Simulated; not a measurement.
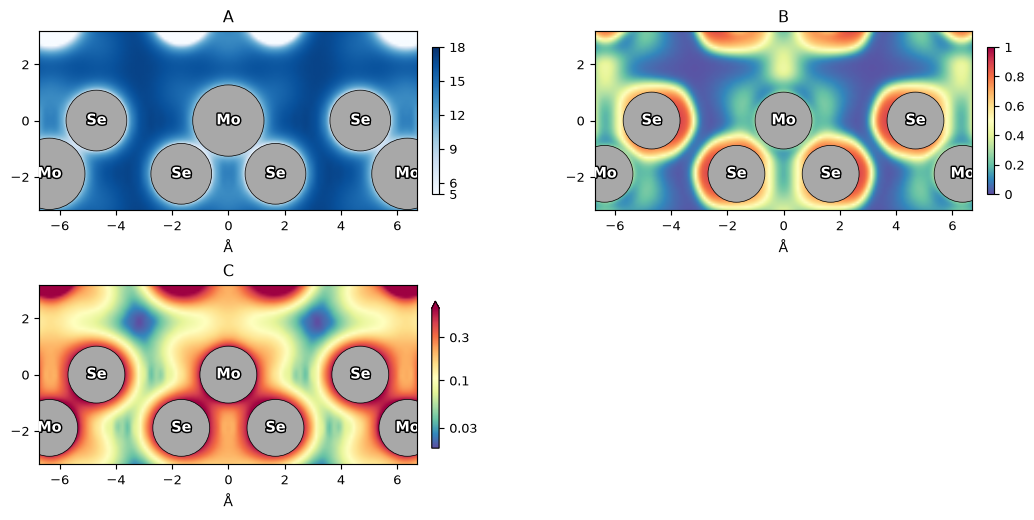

MoSe₂: 3 fields on the (110) plane of the conventional cell, with unlabelled colour scales. Grey discs cover the atomic cores.

Space group P6₃/mmc; a cell that goes back to a database of computed crystals (as listed there, or changed since), not necessarily the ambient phase; computed without spin polarisation.

Theory: DFT PBE+D3(BJ), scalar-relativistic, plane waves, PAW.

> The panels show electron localisation function, electrostatic potential energy of an electron and valence pseudo-density in some order. Assign them.

Panel A: electrostatic potential energy of an electron (low next to the atoms, rising into the space between them). Panel B: electron localisation function. Panel C: valence pseudo-density. From the grid: Mo–Se (2.53 Å): the density is about 0.53 e/Å³ at the midpoint; the ELF is about 0.50 at the midpoint.

Cost: a run of the PBE+D3(BJ) cell relaxation behind this (6 atoms in its input) needed 43 s (wall time) on 2 threads of Arm Neoverse V1, with a peak memory of 0.5 GiB. The host was shared, so the time is rough. The program was a development build.
